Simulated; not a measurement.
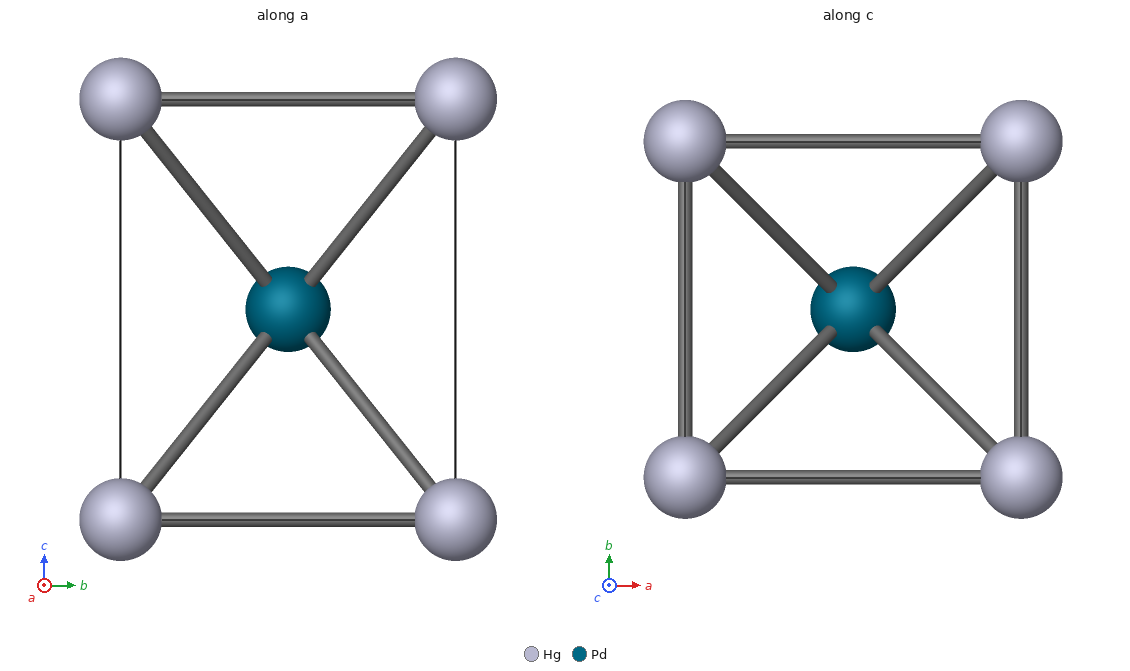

Drawn in the ball-and-stick manner and seen along the a axis and along the c axis. The wireframe shows the conventional unit cell.

HgPd, space group P4/mmm (No. 123), a = 3.00 Å, b = 3.00 Å, c = 3.77 Å, α = 90.00°, β = 90.00°, γ = 90.00°.

Calculation details: DFT PBE, scalar-relativistic, plane waves, PAW; wavefunction cutoff 420 eV, 14×14×12 k-points, Gaussian smearing of 0.1 eV, no spin polarisation.

What does the calculation say: metal or gapped?

No gap: in this calculation bands cross the Fermi level.

State the hydrostatic pressure.

The computed pressure is 7.5 GPa (compressed: it would expand).

The structure comes from a structure as deposited in the Crystallography Open Database. The cell was then strained or its atoms displaced on purpose. A calculation with the program used it as input.

At this level of theory the cell isn't at rest (compressed, at 8 GPa), so its distances can differ from those at equilibrium, the more so the softer the solid.

Run time: the PBE single point behind this (2 atoms in its input) took 27 s on one thread (processor not recorded). Launch command: `dft run input.yaml --threads 1 --pin off --max-ram 1331MiB --backend cpu --events-out ev --progress --plain --runs-dir out`. The program was a development build.
